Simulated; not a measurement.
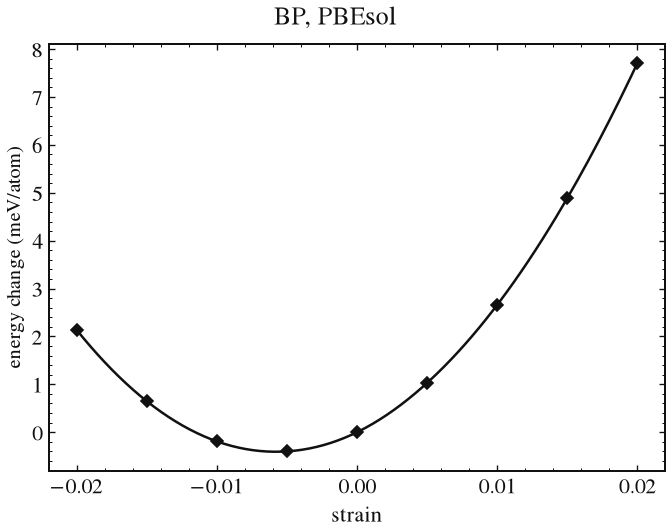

The picture above shows the energy change against strain for BP, space group F-43m (No. 216).

Cell as given: a = 3.209 Å, b = 3.209 Å, c = 3.209 Å, α = 60.00°, β = 60.00°, γ = 60.00°; 2 atoms.

Computed with an electronic-structure code: homogeneous strain of a crystal along one Voigt pattern with engineering shear, fractional coordinates fixed, by plane-wave density functional theory with PAW datasets, free energies less that of the undisturbed cell; scalar-relativistic. Level: PBEsol, no spin polarisation.

wave cutoff 420 eV; k mesh 10×10×10; occupations Gaussian; smearing width 0.05 eV; k shift (0, 0, 0) (mesh steps); start as given; strain pattern (0, 1, 0, 0, 0, 0) (xx yy zz yz xz xy with engineering shear).

The numbers behind the figure:

```
strain  energy change (meV/atom)
-0.020                      2.14
-0.015                      0.65
-0.010                     -0.19
-0.005                     -0.40
 0.000                      0.00
 0.005                      1.03
 0.010                      2.66
 0.015                      4.89
 0.020                      7.71
```

Note: reference crystal is not relaxed.

Cost: 9 of the runs behind this (PBEsol single point; inputs of 2 atoms) took 1.4 to 2.6 s of wall time each (median 2.5 s), on one thread (processor not recorded). Launch command: `dft run input.yaml --threads 1 --pin off --max-ram 1228MiB --backend cpu --events-out ev --progress --plain --runs-dir out`. The program was a development build.
